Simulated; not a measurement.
## A series of single points on HgSe

System: HgSe (2 atoms in the cell).
Method: DFT, PBEsol, all-electron PAW with datasets made for the crystal, scalar-relativistic, no spin polarisation.

The 6 runs differ only in the geometry, by a strain of the cell at fixed fractional positions. Against run 4, the strain is εxx = −0.01 η, εxy = η, εxz = η, εyy = −0.01 η, εyz = η and εzz = −0.01 η. The structure derives from an entry of the Crystallography Open Database.

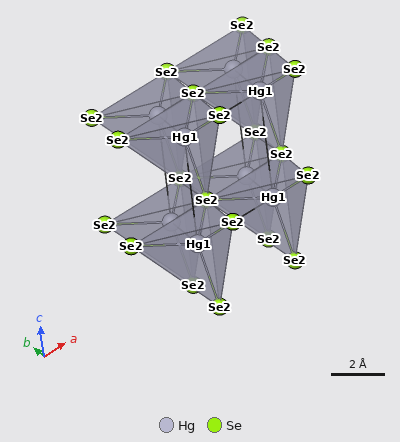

Figure 1. The structure of run 4 (polyhedral view of the reduced cell, seen slightly off an axis; polyhedra are completed across the faces of the cell; atoms are numbered from 1 in the order of the input).

## Input of run 4
```yaml
crystal:
  lattice:
    - [0.03036, 3.05118, 3.05118]
    - [3.05118, 0.03036, 3.05118]
    - [3.05118, 3.05118, 0.03036]
  atoms:
    - { symbol: Hg, position: [0.0, 0.0, 0.0] }
    - { symbol: Se, position: [0.75, 0.75, 0.75] }
kpoints:
  mp_grid: { grid: [8, 8, 8] }
scf:
  occupations: { method: fermi_dirac, width: 0.01 }
hamiltonian:
  xc: pbesol
  pseudopotentials: { kind: all_electron, datasets: crystal }
output:
  forces: true
  stress: true
  eigenvalues: true
  efg: { contact_densities: true }
```

Command:
```bash
dft run input.yaml --threads 1 --pin off --max-ram 3072MiB --backend cpu --events-out ev --progress --plain --runs-dir out
```

Run 5 differs from it as follows:
```diff
-    - [0.03036, 3.05118, 3.05118]
-    - [3.05118, 0.03036, 3.05118]
-    - [3.05118, 3.05118, 0.03036]
+    - [0.06072, 3.06636, 3.06636]
+    - [3.06636, 0.06072, 3.06636]
+    - [3.06636, 3.06636, 0.06072]
```

## Results, with one run withheld

```csv
run,strain parameter η (%),"free energy per atom, from the lowest run given (meV)",pressure (GPa)
1,−1.9901,10.89,1.95
2,−1.4926,4.01,1.80
3,−0.9951,0.05,1.72
4,0.0000,0.00,1.72
5,0.4975,?,?
6,0.9951,9.58,1.93
```

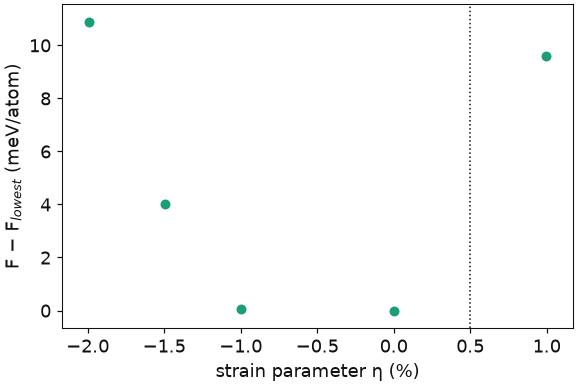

Figure 2. Free energy per atom of the runs given; the dotted line marks run 5.

What should run 5 give?

A cubic polynomial in the coordinate, fitted to the 5 runs given, misses them by at most 0.02 meV per atom. With x = η + 0.6965, it reads F = −1.0566 − 2.0521 x + 5.2809 x² − 0.20752 x³ (meV per atom). At run 5 it gives 3.67 meV per atom, and the run itself gives 3.64. The fit has its minimum at η = −0.4999 %.

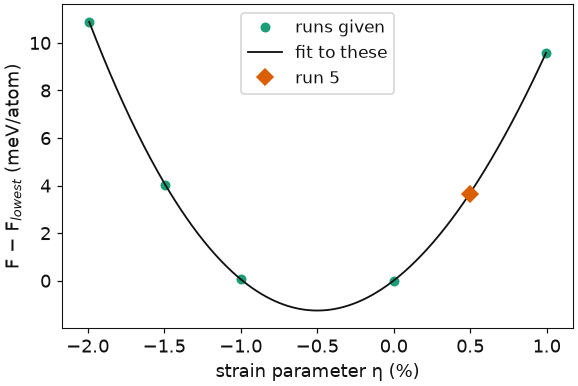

Figure 3. The fit and the withheld run.

## Output, shortened to warnings, some set-up lines, iterations and results (run 5)
```
Basis set: ecut = 240 eV, 489 PW (Γ), exchange–correlation on 48×48×48 points (8 copies of the dense FFT grid, shifted against one another)
Symmetry: 6 space group operations
k-points: 65 of 512 (time reversal used)
Initial density: superposition of atomic densities (neutral atoms: chi_scale 0, normalization atom)
[...]
SCF iter   1: F=—  HF=-599765.918352 eV  |F-HF|=—  |Δ(HF+E_count)|=         —  Δρ=2.89e-2  dr2=9.27e-1  ethr=5.29e-3  ⟨swp⟩=2.8  Hψ=4754  notcnv=0
SCF iter   2: F=—  HF=-599765.695744 eV  |F-HF|=—  |Δ(HF+E_count)|=   2.23e-1  Δρ=1.54e-2  dr2=2.33e-1  ethr=5.15e-3  ⟨swp⟩=2.1  Hψ=1694  notcnv=0  defer=1
SCF iter   3: F=—  HF=-599765.627678 eV  |F-HF|=—  |Δ(HF+E_count)|=   6.81e-2  Δρ=2.50e-3  dr2=1.85e-3  ethr=1.02e-5  ⟨swp⟩=3.0  Hψ=4619  notcnv=0  defer=8
SCF iter   4: F=—  HF=-599765.629521 eV  |F-HF|=—  |Δ(HF+E_count)|=   1.84e-3  Δρ=1.61e-3  dr2=1.27e-3  ethr=1.02e-5  ⟨swp⟩=3.1  Hψ=2392  notcnv=0  defer=6
SCF iter   5: F=—  HF=-599765.631639 eV  |F-HF|=—  |Δ(HF+E_count)|=   2.12e-3  Δρ=3.90e-4  dr2=1.18e-4  ethr=7.05e-6  ⟨swp⟩=3.1  Hψ=2731  notcnv=0  defer=6
SCF iter   6: F=—  HF=-599765.631578 eV  |F-HF|=—  |Δ(HF+E_count)|=   6.14e-5  Δρ=1.49e-4  dr2=1.48e-5  ethr=6.55e-7  ⟨swp⟩=3.0  Hψ=2051  notcnv=0  defer=3
SCF iter   7: F=—  HF=-599765.631572 eV  |F-HF|=—  |Δ(HF+E_count)|=   6.12e-6  Δρ=2.21e-5  dr2=2.71e-7  ethr=8.25e-8  ⟨swp⟩=3.0  Hψ=1817  notcnv=0  defer=3
SCF iter   8: F=—  HF=-599765.631572 eV  |F-HF|=—  |Δ(HF+E_count)|=   6.16e-8  Δρ=1.20e-5  dr2=1.05e-7  ethr=1.51e-9  ⟨swp⟩=3.0  Hψ=2026  notcnv=0  defer=3
SCF iter   9: F=-599765.631572 eV  HF=-599765.631572 eV  |F-HF|=6.98e-10  |Δ(HF+E_count)|=   4.56e-8  Δρ=8.14e-7  dr2=3.50e-10  ethr=5.81e-10  ⟨swp⟩=3.0  Hψ=1613  notcnv=0  …
SCF 1 converged in 9 iterations: F = -599765.631570 eV  dr2 = 3.50e-10
  Residual-converged pass: ⟨swp⟩=3.0  Hψ=1852  notcnv=0  max |occ|·‖R‖ = 4.9e-6 eV (tolerance 5.3e-6 eV)  dr2=4.01e-10  dr2_onsite=1.47e-9  max |Δocc| = 1.1e-12
SCF converged after 9 iterations
Free energy (F): -599765.631570 eV
Harris-Foulkes:  -599765.631570 eV  (|F-HF|=6.98e-10)
Internal energy: -599765.631516 eV  (E = F + TS)
E sigma→0 (E₀):  -599765.631543 eV
Entropy (-TS):   -0.000054 eV (-0.027 meV/atom)
Past the cutoff: the bands carry plane waves up to 1.75 times it, of which those up to 1.5 times it add -0.000326 eV an atom, each by itself; the spheres take 0.000678 eV an atom off the energy for waves past 1.75 times it
By the cutoff:   a pressure is off by up to 0.009 GPa (1.2 times the spheres' own share and the shells' term, over an atom's volume, and 0.004 GPa: a bound that held against runs at twice the plane waves)
Past the cutoffs: a stress includes 0.0019 GPa for waves and charges beyond them, in addition to the slope of what the spheres take
In the spheres:  the bands' charges fall short by 2.2e-7 e at most (sound up to 1e-3), those of shells solved beside the bands by 5.2e-8 e (sound up to 5e-4)
Fermi energy:    10.423807 eV
--- Per-component energies (eV) ---
  E_band       = 78.352585
  E_kinetic    = 251.429590
  E_local      = -4950.079758  (includes V_loc(G=0)·N_el)
  E_nonlocal   = 342.358765
  E_hartree    = 2370.282968
  E_xc         = -145.830263
  E_vxc        = -173.664422  (∫ρ·V_xc dr)
  E_paw        = -606617.159001  (= ΣΔE_a)
  E_vpaw       = -13290.001117  (= ΣTr[D̂ρ^β])
  E_ewald      = -4174.376155
  E_smearing   = -0.000054  (= −TS)
  E_closure    = 13157.742338  (closes the sum)
  Σ components = -599765.631570   (vs F -599765.631570, Δ=0.00e0)
  The terms above E_closure are by the made datasets' own strengths, without shells solved beside the bands.
--- Forces (eV/Å), atoms counted from 1 ---
  atom   1  Hg    -0.10602201    -0.10602201    -0.10602201
  atom   2  Se     0.10602531     0.10602531     0.10602531
  max |Σ_I F_I| component: 3.30e-6 eV/Å
--- Stress (GPa, compression-positive) ---
        1.798751      -0.909603      -0.909603
       -0.909603       1.798751      -0.909603
       -0.909603      -0.909603       1.798751
  P = ⅓ Tr σ = 1.7988 GPa (17.988 kbar)
  It holds what live shells' own plane waves past their cutoff add
--- PAW observables at the nuclei: V_zz in 10²¹ V/m², potentials from the cell's mean, atoms counted from 1 ---
  atom   1  Hg V_zz =    +4.764789   η = 0.0000   by run symmetry: allowed
            electrostatic potential = -16785.536027 V   contact ρ = 14102526.054441 e/Å³
  atom   2  Se V_zz =    +0.324458   η = 0.0000   by run symmetry: allowed
[...]
```

Warnings of the run: the field gradients leave out spin–orbit coupling. Spin–orbit coupling is left out, which matters for Hg.

Time and hardware: 6 timed runs behind this (inputs of 2 atoms) needed 12 to 17 s of wall time each (median 14 s), on one thread of Arm Neoverse V2. The hosts were shared, so the times are rough. The program was a development build.
